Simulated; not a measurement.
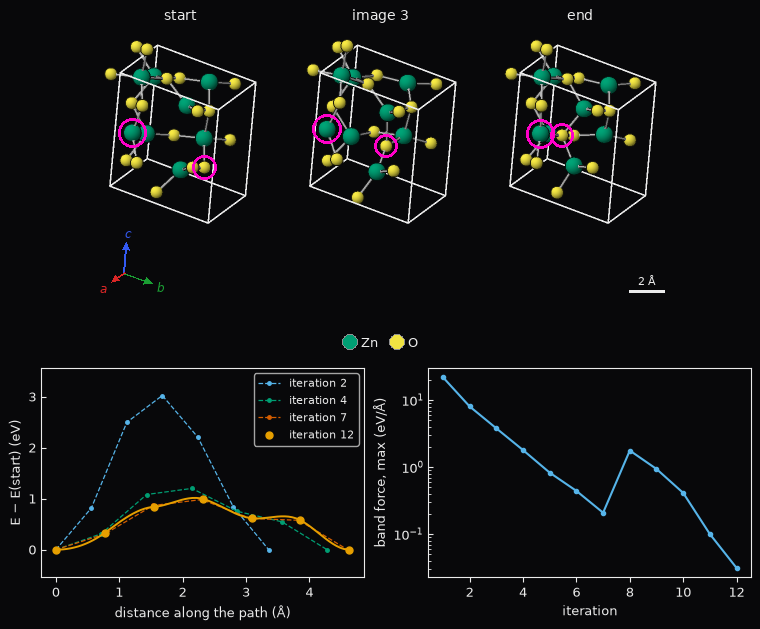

NEB run on a defect cell of composition Zn8O7 (cell charge +2) with an O vacancy (15 atoms in the cell). Images are numbered from 0 (start) to 6 (end). The plot follows the band through its iterations. Style: ball-and-stick. Shown: the reduced simulation cell (origin moved), slightly off an axis. The atoms that move most are ringed. Lengths and directions refer to the drawn axes. Bonds to atoms that aren't drawn are left out.

Theory: DFT PBE, scalar-relativistic, plane waves, PAW. Set-up: plane-wave cutoff 420 eV; k-point mesh 4 × 4 × 4; Gaussian smearing 0.05 eV; 5 movable images; no climbing image; force threshold 0.05 eV/Å; iteration limit 60.

Question: Did the band converge, and can the barrier be trusted?

Answer: The run is converged, with reservations. The band converged in 12 iterations. The largest component of the band force went from 22 to 0.031 eV/Å. No image climbed, so unless symmetry puts the highest image on the saddle point, the true maximum along this path can be higher. The first iteration put the highest image at 7.01 eV. The barrier is about 1.00 eV in both directions, with image 3 at the top; the ends have the same energy.

Limits of the set-up: the periodic images lie only 6.2 Å apart, so the values are limited by the cell's size; the cell is charged, on a uniform background, and energies carry no finite-size correction.

The run took 17 min on 4 threads of Intel(R) Xeon(R) Platinum 8259CL CPU @ 2.50GHz (Skylake/Cascade Lake), on a shared host, peak memory 2.5 GiB.
